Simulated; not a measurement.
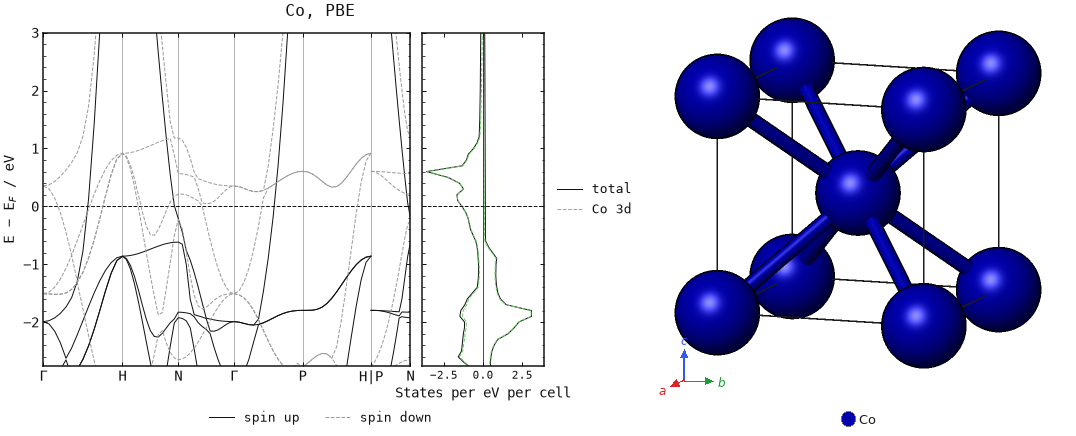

Band structure and density of states, beside the structure. Energies are counted from the Fermi level. The partial curves are projected on Löwdin-orthogonalised atomic shells. Spin-down states are drawn negative.

The material is Co, space group Im-3m, 1 atom in the cell.

DFT PBE, scalar-relativistic, plane waves, PAW, spin-polarised, 20×20×20 k mesh, 420 eV cutoff, Gaussian smearing of 0.1 eV.

Is there a gap at the Fermi level?

Answer. A metal: 1 spin-up and 3 spin-down bands cross the Fermi level along this path.

What is the density of states at the Fermi level?

Answer. The density of states at the Fermi level is about 1.5 per eV and cell (mean within 0.25 eV).

The PBE single point behind this took 22 s (wall time) on one thread of Intel Xeon Platinum 8488C (Sapphire Rapids). The host was shared, so the time is rough. The program was a development build.
